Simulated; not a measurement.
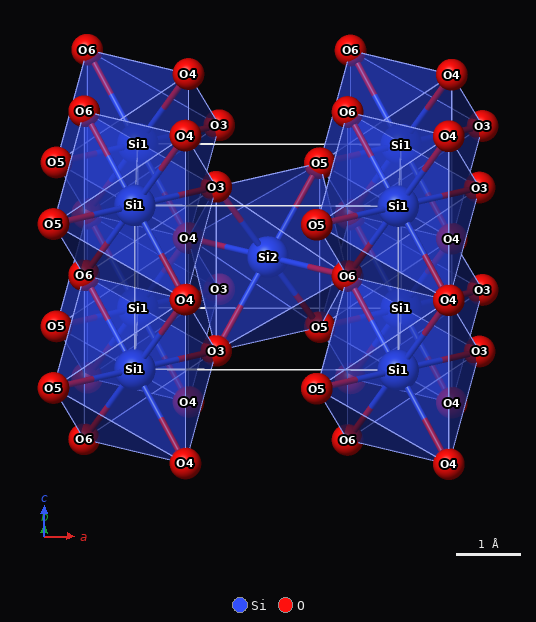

Fig. 1: The structure (polyhedral view of the cell of the calculation, seen at an oblique angle; polyhedra are completed across the faces of the cell; atoms are numbered from 1 in the order of the input). An atom can appear more than once, as a periodic image.

**Two runs on SiO$_{2}$**

System: SiO$_{2}$ (6 atoms in the cell).
Method of run 1: DFT, PBE, plane waves, PAW, no spin polarisation.

The structure derives from an entry of the Crystallography Open Database. Text and figures count atoms from 1; the logs count them from 0 in places.

## Input file, run 1
```yaml
crystal:
  lattice:
    - [4.175795434495, 5.592315034267e-35, 0.0]
    - [5.592315034267e-35, 4.175795434495, 0.0]
    - [0.0, 0.0, 2.673303025992]
  atoms:
    - { symbol: Si, position: [-2.809866618859e-20, -2.161435860661e-21, 0.0] }
    - { symbol: Si, position: [0.5, 0.5, 0.5] }
    - { symbol: O, position: [0.3054628388778, 0.3054628388778, 0.0] }
    - { symbol: O, position: [0.1945371611222, 0.8054628388778, 0.5] }
    - { symbol: O, position: [0.6945371611222, 0.6945371611222, 0.0] }
    - { symbol: O, position: [0.8054628388778, 0.1945371611222, 0.5] }
basis:
  ecutwfc: 420
  ecutrho_ratio: 4
kpoints:
  mp_grid: { grid: [6, 6, 8] }
hamiltonian:
  xc: pbe
scf:
  occupations: { method: gaussian, width: 0.05 }
  n_extra_bands: 8
output:
  forces: true
  stress: true
```

Command:
```bash
dft run input.yaml --threads 4 --pin off --max-ram 8192MiB --backend cpu --events-out ev --progress --plain --runs-dir out
```

Hardware: 4 threads of Arm Neoverse V2, 24 GiB of memory available, shared host.

## Output, shortened to warnings, some set-up lines, iterations and results (run 1)
```
Basis set: ecut = 420 eV, 913 PW (Γ), exchange–correlation on 60×60×36 points (8 copies of the dense FFT grid, shifted against one another)
Symmetry: 16 space group operations
k-points: 50 of 288
Initial density: superposition of atomic densities (neutral atoms: chi_scale 0, normalization atom), corrected by the library's trained network
[...]
SCF iter   1: F=—  HF=-3546.967781 eV  |F-HF|=—  |Δ(HF+E_count)|=         —  Δρ=3.21e-3  dr2=1.78e-3  ethr=1.77e-3  ⟨swp⟩=5.7  Hψ=6383  notcnv=0  defer=24
SCF iter   2: F=—  HF=-3546.968473 eV  |F-HF|=—  |Δ(HF+E_count)|=   6.92e-4  Δρ=1.56e-3  dr2=3.67e-4  ethr=5.56e-6  ⟨swp⟩=2.0  Hψ=2371  notcnv=0  defer=60
SCF iter   3: F=—  HF=-3546.968547 eV  |F-HF|=—  |Δ(HF+E_count)|=   7.44e-5  Δρ=6.77e-4  dr2=5.74e-5  ethr=1.15e-6  ⟨swp⟩=2.0  Hψ=1645  notcnv=0  defer=60
SCF iter   4: F=—  HF=-3546.968502 eV  |F-HF|=—  |Δ(HF+E_count)|=   4.56e-5  Δρ=8.90e-5  dr2=2.27e-6  ethr=1.80e-7  ⟨swp⟩=2.0  Hψ=1826  notcnv=0  defer=60
SCF iter   5: F=—  HF=-3546.968502 eV  |F-HF|=—  |Δ(HF+E_count)|=   1.36e-7  Δρ=2.84e-5  dr2=2.35e-7  ethr=7.11e-9  ⟨swp⟩=2.0  Hψ=1787  notcnv=0  defer=60
SCF iter   6: F=-3546.968502 eV  HF=-3546.968502 eV  |F-HF|=4.85e-9  |Δ(HF+E_count)|=   3.78e-8  Δρ=6.85e-6  dr2=1.19e-8  ethr=3.13e-10  ⟨swp⟩=4.0  Hψ=3740  notcnv=0
SCF 1 converged in 6 iterations: F = -3546.968502 eV  dr2 = 1.19e-8
SCF converged after 6 iterations
Free energy (F): -3546.968502 eV
Harris-Foulkes:  -3546.968502 eV  (|F-HF|=4.85e-9)
Internal energy: -3546.968502 eV  (E = F + TS)
E sigma→0 (E₀):  -3546.968502 eV
Fermi energy:    13.370846 eV
--- Per-component energies (eV) ---
  E_band       = 66.507601
  E_kinetic    = 815.842424
  E_local      = -1218.157994  (includes V_loc(G=0)·N_el)
  E_nonlocal   = 236.624617
  E_hartree    = 432.607719
  E_xc         = -412.376270
  E_vxc        = -480.196739  (∫ρ·V_xc dr)
  E_paw        = -1661.983172  (= ΣΔE_a)
  E_vpaw       = -152.833035  (= ΣTr[D̂ρ^β])
  E_aug_tail   = 0.010154  (compensation charges beyond the density's cutoff)
  E_ewald      = -1739.535979
  E_smearing   = -0.000000  (= −TS)
  E_closure    = 0.000000  (closes the sum)
  Σ components = -3546.968502   (vs F -3546.968502, Δ=0.00e0)
--- Forces (eV/Å), atoms counted from 1 ---
  atom   1  Si     0.00000000    -0.00000000     0.00000000
  atom   2  Si     0.00000000    -0.00000000     0.00000000
  atom   3  O      0.00090323     0.00090323     0.00000000
  atom   4  O     -0.00090323     0.00090323     0.00000000
  atom   5  O     -0.00090323    -0.00090323     0.00000000
  atom   6  O      0.00090323    -0.00090323     0.00000000
  max |Σ_I F_I| component: 1.52e-18 eV/Å
--- Stress (GPa, compression-positive) ---
       10.022715       0.000000       0.000000
        0.000000      10.022715       0.000000
        0.000000       0.000000      10.030977
  P = ⅓ Tr σ = 10.0255 GPa (100.255 kbar)
```

For run 2 the input was changed thus:
```diff
-  mp_grid: { grid: [6, 6, 8] }
+  mp_grid: { grid: [6, 5, 9] }
-  n_extra_bands: 8
+  max_iter: 60
```

How does run 2 compare with run 1?

The free energy of run 2 is 0.03 meV per atom lower, which comes mainly from the change of mesh; a solver setting shouldn't move a converged energy. The number of SCF iterations is the same. The irreducible k-points go from 50 to 60.

## Output, shortened to warnings, some set-up lines, iterations and results (run 2)
```
Warning: crystal.symmetry: narrowed to the stabiliser of the k-point mesh — unitary ops 16 → 8; excluded 8 operations that carry a point of the 6×5×9 mesh (shift [0, 0, 0]) off the mesh (the run samples exactly the mesh kpoints.mp_grid names, as under crystal.symmetry.detect: false, and its converged state has the mesh's symmetry, not the crystal's; ε∞, the Born charges and the force constants of …
Basis set: ecut = 420 eV, 913 PW (Γ), exchange–correlation on 60×60×36 points (8 copies of the dense FFT grid, shifted against one another)
Symmetry: 8 space group operations
k-points: 60 of 270
Initial density: superposition of atomic densities (neutral atoms: chi_scale 0, normalization atom), corrected by the library's trained network
[...]
SCF iter   1: F=—  HF=-3546.967969 eV  |F-HF|=—  |Δ(HF+E_count)|=         —  Δρ=3.24e-3  dr2=1.81e-3  ethr=1.77e-3  ⟨swp⟩=5.9  Hψ=7271  notcnv=0  defer=2
SCF iter   2: F=—  HF=-3546.968674 eV  |F-HF|=—  |Δ(HF+E_count)|=   7.05e-4  Δρ=1.57e-3  dr2=3.83e-4  ethr=5.67e-6  ⟨swp⟩=2.0  Hψ=2704  notcnv=0  defer=5
SCF iter   3: F=—  HF=-3546.968739 eV  |F-HF|=—  |Δ(HF+E_count)|=   6.49e-5  Δρ=6.88e-4  dr2=5.82e-5  ethr=1.20e-6  ⟨swp⟩=2.0  Hψ=1918  notcnv=0
SCF iter   4: F=—  HF=-3546.968696 eV  |F-HF|=—  |Δ(HF+E_count)|=   4.22e-5  Δρ=9.39e-5  dr2=2.60e-6  ethr=1.82e-7  ⟨swp⟩=2.0  Hψ=2170  notcnv=0
SCF iter   5: F=—  HF=-3546.968696 eV  |F-HF|=—  |Δ(HF+E_count)|=   5.44e-8  Δρ=3.11e-5  dr2=3.03e-7  ethr=8.11e-9  ⟨swp⟩=2.0  Hψ=2118  notcnv=0
SCF iter   6: F=-3546.968696 eV  HF=-3546.968696 eV  |F-HF|=1.03e-8  |Δ(HF+E_count)|=   6.74e-8  Δρ=8.12e-6  dr2=1.85e-8  ethr=3.13e-10  ⟨swp⟩=4.1  Hψ=4362  notcnv=0
SCF 1 converged in 6 iterations: F = -3546.968696 eV  dr2 = 1.85e-8
SCF converged after 6 iterations
Free energy (F): -3546.968696 eV
Harris-Foulkes:  -3546.968696 eV  (|F-HF|=1.03e-8)
Internal energy: -3546.968696 eV  (E = F + TS)
E sigma→0 (E₀):  -3546.968696 eV
Fermi energy:    13.370870 eV
--- Per-component energies (eV) ---
  E_band       = 66.507909
  E_kinetic    = 815.837942
  E_local      = -1218.156742  (includes V_loc(G=0)·N_el)
  E_nonlocal   = 236.628114
  E_hartree    = 432.607042
  E_xc         = -412.375201
  E_vxc        = -480.195357  (∫ρ·V_xc dr)
  E_paw        = -1661.984027  (= ΣΔE_a)
  E_vpaw       = -152.833868  (= ΣTr[D̂ρ^β])
  E_aug_tail   = 0.010154  (compensation charges beyond the density's cutoff)
  E_ewald      = -1739.535979
  E_smearing   = -0.000000  (= −TS)
  E_closure    = 0.000000  (closes the sum)
  Σ components = -3546.968696   (vs F -3546.968696, Δ=0.00e0)
--- Forces (eV/Å), atoms counted from 1 ---
  atom   1  Si     0.00000000     0.00000000     0.00000000
  atom   2  Si     0.00000000     0.00000000     0.00000000
  atom   3  O      0.00090831     0.00090029     0.00000000
  atom   4  O     -0.00090831     0.00090029     0.00000000
  atom   5  O     -0.00090831    -0.00090029     0.00000000
  atom   6  O      0.00090831    -0.00090029     0.00000000
  max |Σ_I F_I| component: 5.20e-18 eV/Å
--- Stress (GPa, compression-positive) ---
       10.024694       0.000000       0.000000
        0.000000      10.024750       0.000000
        0.000000       0.000000      10.024519
  P = ⅓ Tr σ = 10.0247 GPa (100.247 kbar)
```

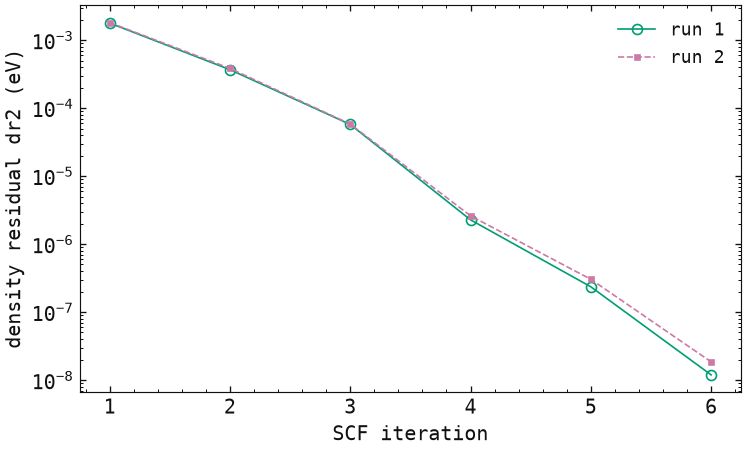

Fig. 2: Convergence of the two runs: density residual dr2 against the SCF iteration. Run 1 takes 6 iterations in all, and run 2 takes 6.

## The two runs side by side

| quantity | run 1 | run 2 |
| --- | --- | --- |
| outcome | converged | converged |
| free energy per atom (eV) | −591.1614 | −591.1614 |
| pressure (GPa) | 10.03 | 10.02 |
| largest force (eV/Å) | 0.001 | 0.001 |
| SCF iterations | 6 | 6 |
| irreducible k-points | 50 | 60 |
| plane waves at Γ | 913 | 913 |
| wall time (shared host) | 0.73 s | 0.82 s |

For run 1: The cell is under a pressure of 10.0 GPa at this level, so it is not at its volume of zero pressure. For run 2: A setting was made wrong on purpose: a mesh that breaks the symmetry (`kpoints.mp_grid.grid`). It hardly changed the energy here: the run converged to that of the sound run within 1 meV per atom. Warnings: the k-point mesh lowers the symmetry that the run can use.
